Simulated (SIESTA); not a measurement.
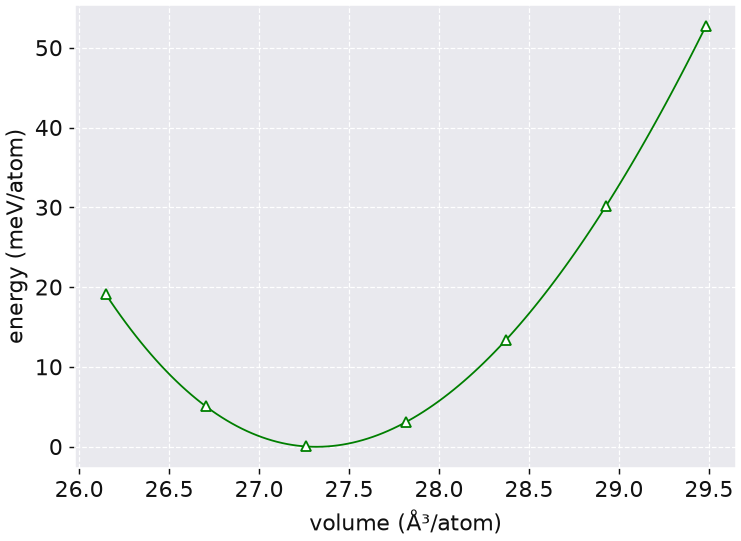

The picture above shows the energy against volume for WS₂, space group P3m1 (No. 156).

Structure:
```
W S
1.0
     3.18295    0.00000    0.00000
    -1.59148    2.75652    0.00000
     0.00000    0.00000   28.53222
W S
3 6
Cartesian
  1.5915 0.9188 12.3933
  1.5915 0.9188 25.2662
  0.0000 0.0000 18.8109
  1.5915 0.9188 17.2513
  0.0000 0.0000 10.8340
  0.0000 0.0000 23.7059
  1.5915 0.9188 20.3706
  0.0000 0.0000 13.9531
  0.0000 0.0000 26.8256
```

How it was computed, with SIESTA 5.4.2: DFT in numerical atomic orbitals with pseudopotentials, no spin polarisation; energies at scaled volumes of the given cell, shape and fractions fixed, counted from the fit's minimum, third-order Birch-Murnaghan fit. Level: LDA.

k mesh 8×8×1; occupations Fermi–Dirac; smearing width 0.05 eV; potentials PseudoDojo 0.4 standard, converted to PSML, two zetas on semicore shells; program settings basis DZP, mesh cutoff 800 Ry.

This calculation gives: equilibrium volume 27.32 Å³/atom and bulk modulus 113 GPa.

Now the level changes from LDA to PBEsol. Predict the effect.

The equilibrium volume rises from 27.32 to 27.86 Å³/atom (+2.0 %) and the bulk modulus falls from 113 to 108 GPa (−4.4 %).

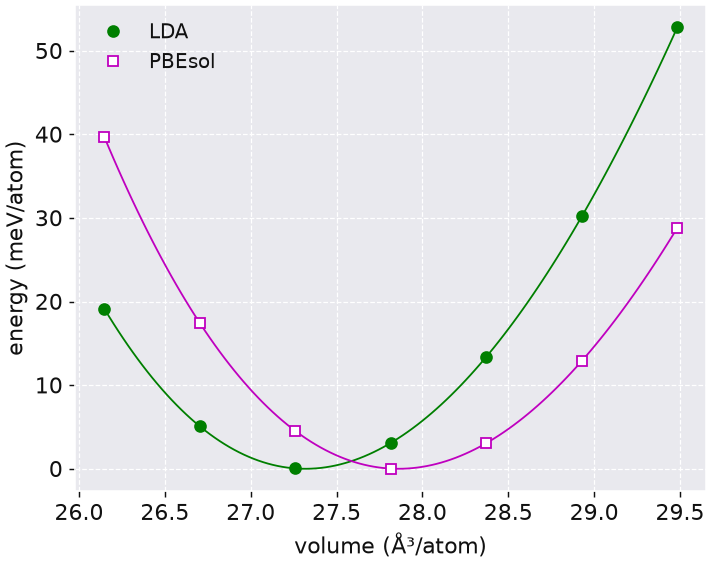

The two results together.

For both, limits of the calculation: mulliken charges mean little with such far-reaching orbitals; short basis over semicore shells; the atomic fractions, and in a volume scan the shape, are frozen while scaling, which makes layered, chain and framework solids too stiff.

V0 and the bulk modulus come from third-order Birch–Murnaghan fits.

Wall times with 9 atoms in the input: LDA single point (7 runs), 5.8 to 6.9 min each; PBEsol single point (7 runs), 6.2 to 8.8 min each; LDA equation of state, 44 min; PBEsol equation of state, 49 min. They ran on one thread of Intel Xeon at 2.5 GHz (Skylake/Cascade Lake). The times give a sense of scale, and aren't a controlled comparison. The hosts were shared with other jobs.
